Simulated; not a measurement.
# Fermi surface of TiSi in space group Pnma

```yaml
crystal:
  lattice:
    - [6.51223, 0.00000, 0.00000]
    - [0.00000, 3.63174, 0.00000]
    - [0.00000, 0.00000, 4.99348]
  atoms:
    - { symbol: Ti, position: [0.67568, 0.25000, 0.37178] }
    - { symbol: Ti, position: [0.32432, 0.75000, 0.62822] }
    - { symbol: Ti, position: [0.82432, 0.75000, 0.87178] }
    - { symbol: Ti, position: [0.17568, 0.25000, 0.12822] }
    - { symbol: Si, position: [0.54393, 0.25000, 0.85540] }
    - { symbol: Si, position: [0.45607, 0.75000, 0.14460] }
    - { symbol: Si, position: [0.95607, 0.75000, 0.35540] }
    - { symbol: Si, position: [0.04393, 0.25000, 0.64460] }
```

The calculation used DFT PBE, scalar-relativistic, plane waves, PAW; levels and slopes on a dense k mesh at the converged density. No spin polarisation. Mesh 14×26×18, interpolated with the band slopes. The geometry was not relaxed. The cell comes from a database of computed structures, not from a measurement.

Part 1: The sheets

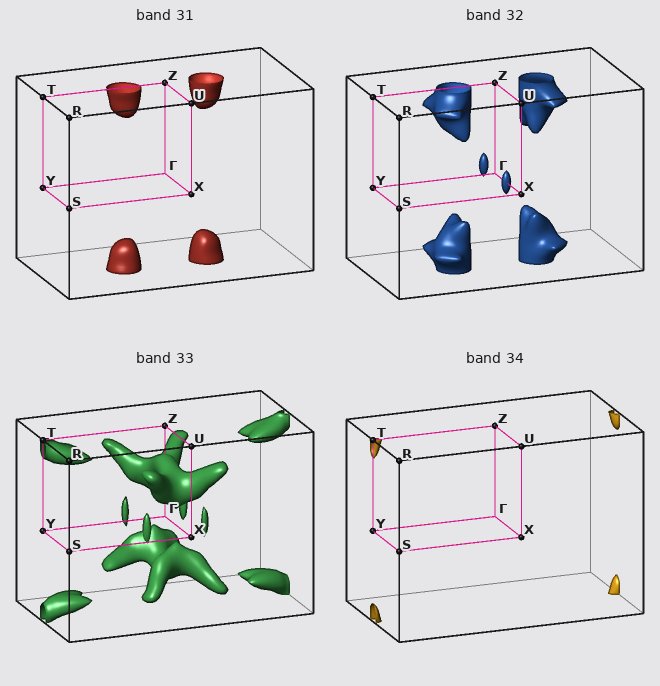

Fermi surface of this crystal. Each panel holds one band. The brighter face of a sheet looks towards empty states.

Question: What does each sheet look like, and where are the electron and hole pockets?

Answer: Four bands cross the Fermi level; this is a three-dimensional metal.

Band 31: two hole pockets on the T–Z line (each 0.58 % of the zone).
Band 32: two hole pockets on the T–Z line (each 1.6 % of the zone) and specks under 0.04 % of the zone, which the mesh doesn't resolve and which may come from the interpolation.
Band 33: two electron pockets on the Γ–Z line (each 1.5 % of the zone), one electron pocket centred at T (1.2 % of the zone) and specks under 0.04 % of the zone, which the mesh doesn't resolve and which may come from the interpolation.
Band 34: one electron pocket centred at T, no more than about three mesh steps wide (0.07 % of the zone).
A pocket cut by a face of the zone is counted once with the part on the opposite face.
The shape of the surface of band 34 changes its kind within 0.04 eV of this level, so small parts may appear, vanish, join or separate.

Part 2: Cuts and bands

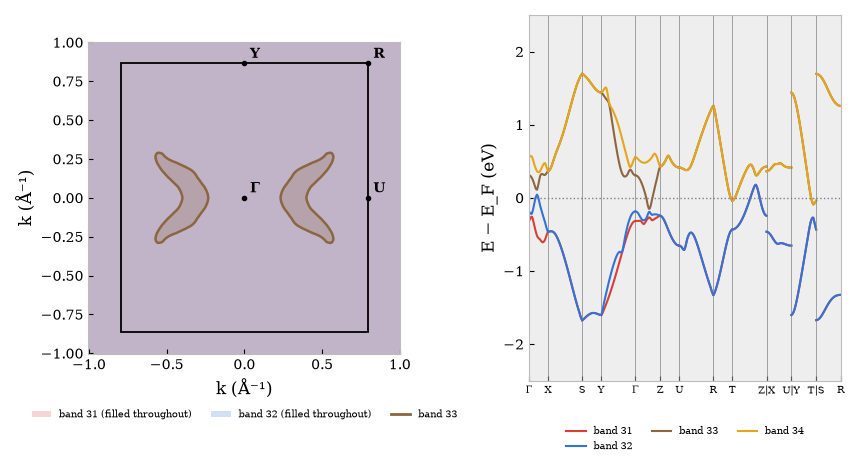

This crystal: cut through the Fermi surface in the plane through Γ, U and Y, filled states shaded, and the bands that cross the Fermi level.

Question: For each band, read its level at the labelled points (eV from the Fermi level).

Answer:
```tsv
band	Γ	X	Z	U	Y	S
band 31	−0.32	−0.46	−0.24	−0.65	−1.60	−1.67
band 32	−0.19	−0.46	−0.24	−0.65	−1.60	−1.67
band 33	+0.31	+0.36	+0.43	+0.41	+1.44	+1.69
band 34	+0.56	+0.36	+0.43	+0.41	+1.44	+1.69
```

Negative values are filled states.

Part 3: Speeds

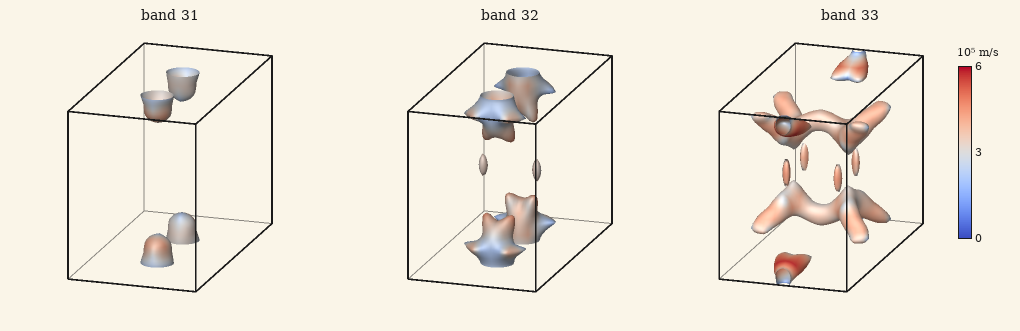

Fermi surface of this crystal (the three sheets of greatest area among four bands), coloured by the Fermi speed.

Question: Give the range and mean of the Fermi speed for each band.

Answer: Band 31: 2.5 to 3.9 × 10⁵ m/s over most of the sheet, 3.2 × 10⁵ m/s on average over states. Band 32: 2.2 to 4.1 × 10⁵ m/s over most of the sheet, 3.1 × 10⁵ m/s on average over states. Band 33: 2.7 to 5.1 × 10⁵ m/s over most of the sheet, 3.7 × 10⁵ m/s on average over states.

Question: Which of these bands adds most to the density of states at the Fermi level?

Answer: Band 33, with 1.1 of 2.0 states/eV per cell.

A magnetic state wasn't tried and may lie lower. Necks and pockets thinner than about two mesh steps aren't resolved, so separate pockets may in truth be joined.

Cost: 2.3 min on 2 threads of Intel(R) Xeon(R) Platinum 8259CL CPU @ 2.50GHz (Skylake/Cascade Lake), with other jobs on the host, peak memory 2.2 GiB.
